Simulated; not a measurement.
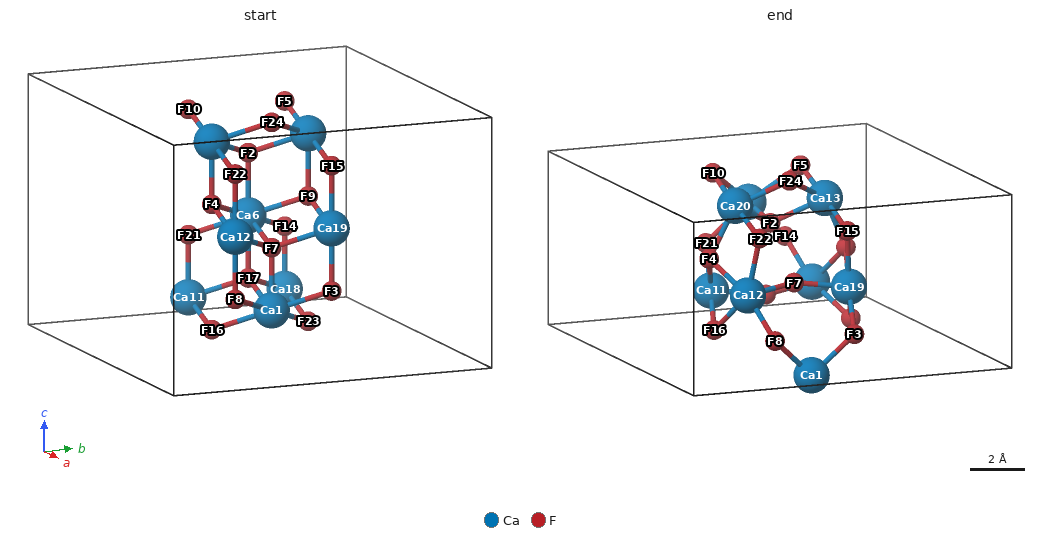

The structure of a wire of composition CaF₂ before (left) and after (right) a relaxation, at one scale.

Style: ball-and-stick. Shown: the cell of the calculation, with the vacuum cut short (origin shifted), slightly off an axis.

Case: wire along [1 1 1], 24 atoms a period.

Method: DFT PBE, scalar-relativistic, plane waves, PAW. Settings: plane-wave cutoff 420 eV; k-point mesh 1 × 1 × 4; occupations gaussian; smearing width 0.05 eV; no spin polarisation; cell relaxed at fixed a, b, alpha, beta, gamma; force threshold 0.02 eV/Å; at most 45 steps.

### Summarise the run.

Over 38 accepted moves (43 points after the start) the energy falls by 7.606 eV per cell of the calculation. Largest force component: 2.1 eV/Å at the start, 0.019 eV/Å at the end. The line search rejected the trial steps at points 11, 19, 29 of the run, counted from 0. At 2 points the geometry stayed and the basis and grid were re-selected for the new cell (energy shift of 60.6 meV per cell of the calculation at most each time). The largest moves relative to the centre of the atoms, 2.50 Å, are those of Ca1 and Ca6. Largest moves by element: Ca 2.50 Å, F 1.32 Å. Along the periodic axis the drawn cell goes c 9.544 → 6.603 Å (−30.8 %). Among the contacts that change: Ca1–F17 2.386 → 4.912 Å, Ca12–F16 4.569 → 2.304 Å, Ca1–F15 4.569 → 2.397 Å, Ca1–F16 2.386 → 4.176 Å. New bonds form, among them: Ca12–F16 (4.57 → 2.30 Å), Ca19–F23 (4.57 → 2.30 Å), Ca1–F15 (4.57 → 2.40 Å), Ca1–F22 (4.57 → 2.40 Å). Bonds break, among them: Ca1–F16 (2.39 → 4.18 Å), Ca1–F17 (2.39 → 4.91 Å), Ca1–F23 (2.39 → 4.18 Å), Ca1–F7 (2.39 → 3.62 Å). Among the angles between lasting bonds that change: F10–Ca11–F21 180.0° → 118.9°, F16–Ca11–F21 109.5° → 163.9°, F9–Ca13–F23 180.0° → 129.2°.

Run time: the PBE cell relaxation behind this (24 atoms in its input) took 11 min of wall time on 4 threads of Intel Xeon Platinum 8375C (Ice Lake), with a peak memory of 3.2 GiB. The command was `dft run input.yaml --threads 4 --pin off --max-ram 11264MiB --backend cpu --events-out ev --progress --plain --runs-dir out`. The host was shared with other jobs. The program was a development build.
